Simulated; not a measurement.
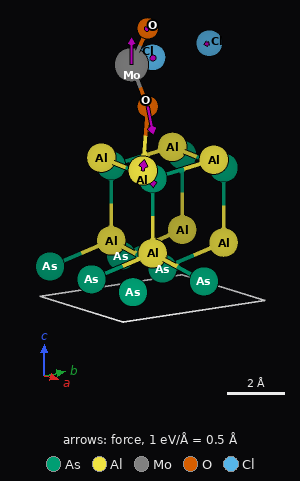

Starting geometry of a slab of composition Al8MoAs8Cl2O2 (cut from the F-43m phase) with the computed forces as purple arrows. The picture is a ball-and-stick view of the cell of the calculation, outlined in the plane, without the vacuum (origin shifted), seen slightly off an axis.

Case: 1 MoO2Cl2 a cell, flat, over a bridge Al-As site. The slab is the (1 1 1) face of AlAs with MoO2Cl2 on it. 8 atoms are held fixed.

The calculation used DFT PBE+D3(BJ), scalar-relativistic, plane waves, PAW. Set-up: plane-wave cutoff 420 eV; k-point mesh 2 × 2 × 1; occupations gaussian; smearing width 0.05 eV; no spin polarisation; dipole correction; atoms relaxed in a fixed cell; force threshold 0.04 eV/Å; at most 100 steps.

> Is this structure relaxed? If not, where do the atoms go?

It isn't relaxed: the largest force vector, on an O atom, is 2.47 eV/Å. The final displacements have little in common with the starting forces (cosine between the two patterns 0.11). The energy falls by 2.275 eV per cell of the calculation in 18 geometry steps. The largest force component left free by the constraints goes from 2.1 to 0.015 eV/Å. The atom that moves furthest is a Cl atom (2.28 Å at 62° to the normal (−c side)). Largest moves by element: Cl 2.28 Å, O 1.56 Å, Mo 1.38 Å, Al 0.32 Å, As 0.12 Å. The cell stays as it was. Near-neighbour distances that change, for instance: Al–Cl 3.979 → 2.338 Å, Al–O 2.424 → 1.801 Å, Cl–Mo 2.260 → 2.442 Å, Mo–O 1.700 → 1.830 Å. New near contacts form: Al–Cl (3.97 → 2.34 Å), Al–Cl (3.98 → 2.34 Å). Bond angles that change, for instance: Cl–Mo–Cl 109.5° → 91.8°, O–Mo–O 109.5° → 122.9°, Al–As–Al 103.7° → 113.1°.

Limits of the set-up: the k-point mesh may be coarse for a cell with partly filled bands; the periodic images lie only 8.0 Å apart, so the values are limited by the cell's size.

Timing: the PBE+D3(BJ) relaxation behind this (21 atoms in its input) took 6.2 min of wall time on 4 threads of Arm Neoverse V1, with a peak memory of 3.2 GiB. Launch command: `dft run input.yaml --threads 4 --pin off --max-ram 10240MiB --backend cpu --events-out ev --progress --plain --runs-dir out`. The host was shared with other jobs. The program was a development build.
